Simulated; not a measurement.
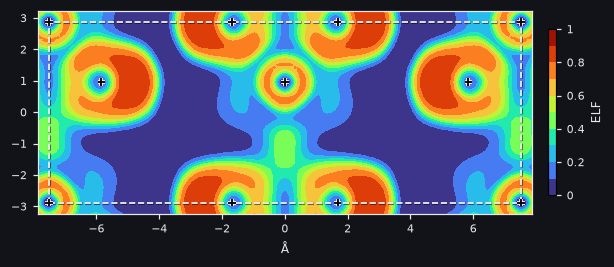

The ELF on a plane through atoms (crosses mark nuclei in the plane).

These are results of DFT PBE, scalar-relativistic, plane waves, PAW, not measurements.

Candidates:
A. WSe₂, a = 3.32 Å, b = 3.32 Å, c = 15.04 Å, α = 90.00°, β = 90.00°, γ = 120.00°. Space group P6₃/mmc; a cell that goes back to a database of computed crystals (as listed there, or changed since), not necessarily the ambient phase.
B. BiTe, a = 6.50 Å, b = 6.50 Å, c = 6.50 Å, α = 90.00°, β = 90.00°, γ = 90.00°. Space group Fm-3m; computed without spin polarisation.

Which system is this?

Answer. Candidate A: WSe₂ on the (110) plane of the conventional cell, which holds W and Se. W–Se (2.55 Å): the ELF is about 0.55 at the midpoint.

Timing: of two timed runs behind this (PBE cell relaxation; inputs of 2 to 6 atoms), the shorter took 4.2 s of wall time and the longer 85 s, on 2 threads of AMD EPYC 9R45 (Zen 5) or Arm Neoverse V1. The hosts were shared, and the program was a development build.
